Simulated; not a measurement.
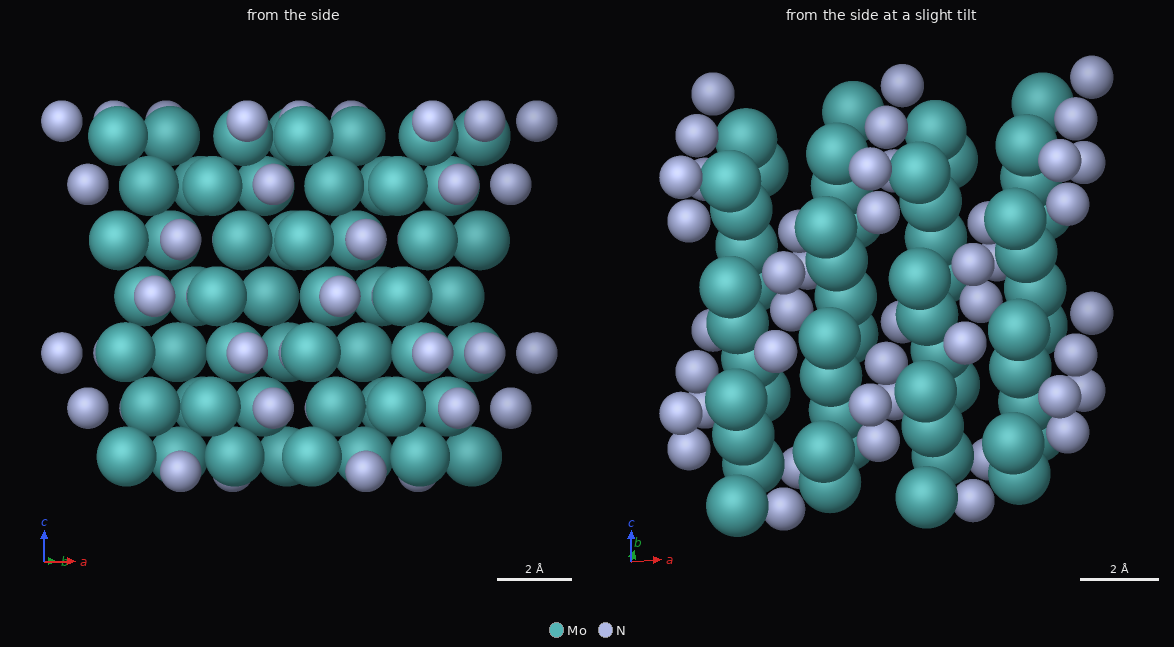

A spheres-only picture of a periodic slab, seen from the side and from the side at a slight tilt. The surface normal points up in side views; the vacuum is left out. 2×2 cells are drawn in the plane, with atoms at the edges repeated.

The cell holds 14 Mo, 7 N. The slab was cut from bulk Mo2N (I4_1/amd).

What height do the atoms span?

About 9 Å from the lowest to the highest atom.

Along which plane was the crystal cut?

(1 1 0).

Method used: DFT PBE, scalar-relativistic, plane waves, PAW. It ran with an energy cutoff of 420 eV, a 7×7×1 mesh of k-points, Gaussian smearing of 0.1 eV, no spin polarisation.

Give the work function of each face.

4.16 eV on both faces.

Its origin is a structure based on an entry of the Crystallography Open Database, from which, or from its relaxed cell, a slab was cut. The atoms were relaxed in a fixed cell with DFT PBE, scalar-relativistic, plane waves, PAW.

Timing: the PBE relaxation behind this (21 atoms in its input) took 26 min on 2 threads of Arm Neoverse V1, with a peak memory of 2.1 GiB. The host was shared, and the program was a development build.
